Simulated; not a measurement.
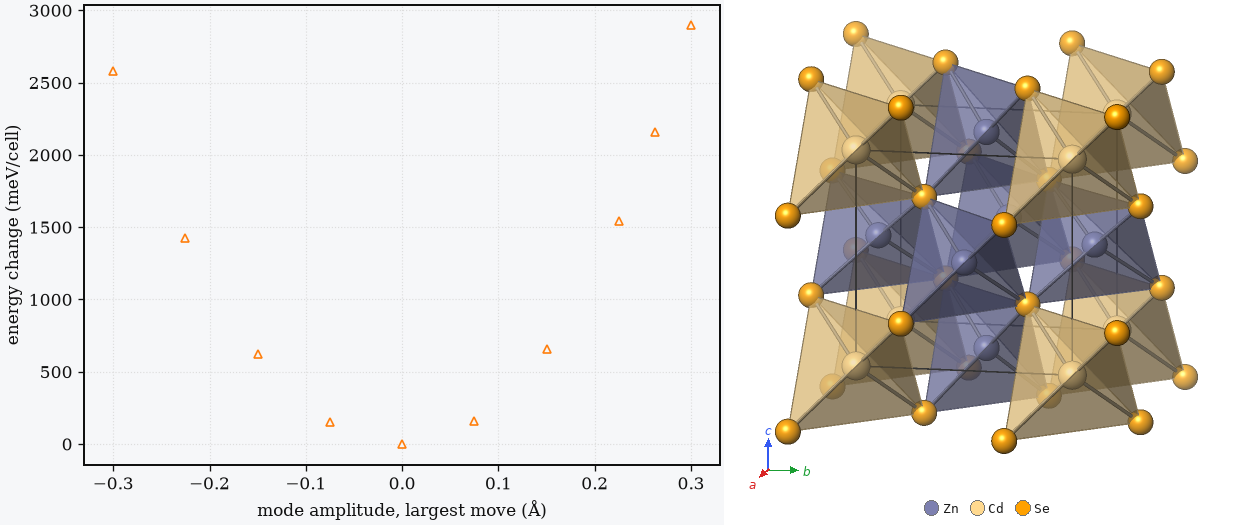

The figure shows the energy change against mode amplitude for Zn₃CdSe₄, space group P-43m (No. 215). The cell is drawn beside the plot.

Starting cell:
```
CELL_PARAMETERS angstrom
5.84873 0.00000 0.00000
0.00000 5.84873 0.00000
0.00000 0.00000 5.84873
ATOMIC_POSITIONS crystal
Zn 0.00000 0.50000 0.50000
Zn 0.50000 0.50000 0.00000
Zn 0.50000 0.00000 0.50000
Cd 0.00000 0.00000 0.00000
Se 0.73887 0.73887 0.26113
Se 0.73887 0.26113 0.73887
Se 0.26113 0.73887 0.73887
Se 0.26113 0.26113 0.26113
```

Displacement pattern for amplitude 1 (x, y, z for each atom, in the order of the cell):
```tsv
atom	x	y	z
Zn1	-0.95	-0.03	-0.04
Zn2	-0.04	-0.03	-0.95
Zn3	-0.04	-0.64	-0.04
Cd4	0.25	0.17	0.25
Se5	0.25	0.08	0.77
Se6	0.00	0.85	0.00
Se7	0.77	0.08	0.25
Se8	-0.52	-0.68	-0.52
```

Computed with an electronic-structure code: a normal mode of the cell frozen into a crystal at growing amplitude, by plane-wave density functional theory with PAW datasets, free energies less that of the undisturbed cell; scalar-relativistic. Level: PBE, no spin polarisation.

- wave cutoff: 420 eV
- k mesh: 6×6×6
- occupations: Gaussian
- smearing width: 0.05 eV
- k shift: (0, 0, 0) (mesh steps)
- start: relaxed

Q: Does the undistorted structure sit at the bottom of the curve?

A: Yes: the energy rises on both sides of the starting structure, which is therefore a minimum along this path.

Q: What does the calculation give for the harmonic force constant k (E = k x²/2 near the start)?

A: 55.8 eV/Å².

Timing: 10 of the runs behind this (PBE single point; inputs of 8 atoms) took 4.3 to 21 s of wall time each (median 14 s), on 2 threads of AMD EPYC 9R45 (Zen 5). Launch command: `dft run input.yaml --threads 2 --pin off --max-ram 5120MiB --backend cpu --events-out ev --progress --plain --runs-dir out`. The hosts were shared, so the times are rough. The program was a development build.
